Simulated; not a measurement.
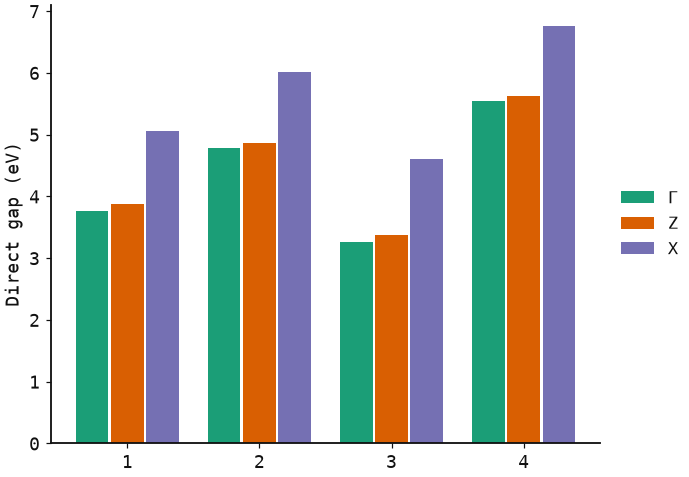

Direct gap at each named k point, by several methods on one cell of Ba₂ZrO₄, space group I4/mmm, 7 atoms in the primitive cell, relaxed with r2SCAN; a = 4.196 Å, c = 13.474 Å (tetragonal axes). All runs are without spin-orbit coupling and carry no moments. In reduced coordinates of the cell that was run, Z is (0.5, 0.5, −0.5) and X is (−0.5, 0.5, 0). The smallest gap is indirect or lies off these points.

Which column is which method? They are r2SCAN, PBE, HSE06 and PBE0.

1 is r2SCAN; 2 is HSE06; 3 is PBE; 4 is PBE0.

| method | program | Γ (eV) | Z (eV) | X (eV) |
| --- | --- | --- | --- | --- |
| PBE | unnamed code | 3.26 | 3.37 | 4.60 |
| r2SCAN | unnamed code | 3.77 | 3.88 | 5.06 |
| HSE06 | unnamed code | 4.79 | 4.87 | 6.01 |
| PBE0 | unnamed code | 5.54 | 5.62 | 6.76 |

Does HSE06 open these direct gaps by one amount over PBE?

The shifts are +1.53 eV at Γ, +1.50 eV at Z and +1.41 eV at X, and at points that aren't plotted +1.63 eV (N), +1.44 eV (P), +1.58 eV (Σ) and +1.41 eV (Y): over the named points that both runs hold, a spread of 0.22 eV on a mean of 1.50 eV, so one shift describes them only roughly.

Settings. PBE: built-in PAW set, 8×8×8 k mesh, 420 eV cutoff, Fermi-Dirac smearing of 0.02 eV. r2SCAN: built-in PAW set, 8×8×8 k mesh, 500 eV cutoff, fixed occupations. HSE06: built-in PAW set, 6×6×6 k mesh, 420 eV cutoff, fixed occupations. PBE0: built-in PAW set, 6×6×6 k mesh, 420 eV cutoff, fixed occupations.

The cell comes from a database of computed structures, and whether it is the stable form of this composition wasn't checked. r2SCAN, HSE06 and PBE0: the PAW data sets were made with another functional. LDA, GGA and most meta-GGA functionals understate gaps. PBE0: the k mesh is thin for exact exchange. Over all k points computed the smallest gap is 3.12 eV in PBE, 3.62 eV in r2SCAN, 4.61 eV in HSE06 and 5.36 eV in PBE0. In reduced coordinates of the cell that was run, N is (0, 0.5, −0.5), P is (−0.25, 0.75, −0.25), Σ is (−0.274, 0.274, −0.274) and Y is (−0.5, 0.5, −0.048).

Wall-clock times with 7 atoms in the input: PBE band structure, 5.8 s; r2SCAN single point, 9.6 s; HSE06 single point, 5.7 min; PBE0 single point, 6 min. They ran on 4 threads of Arm Neoverse V2. Launch command: `dft run input.yaml --threads 4 --pin off --max-ram 6451MiB --backend cpu --events-out ev --progress --plain --runs-dir out`. This isn't a like-for-like benchmark. The hosts were shared, and the program was a development build.
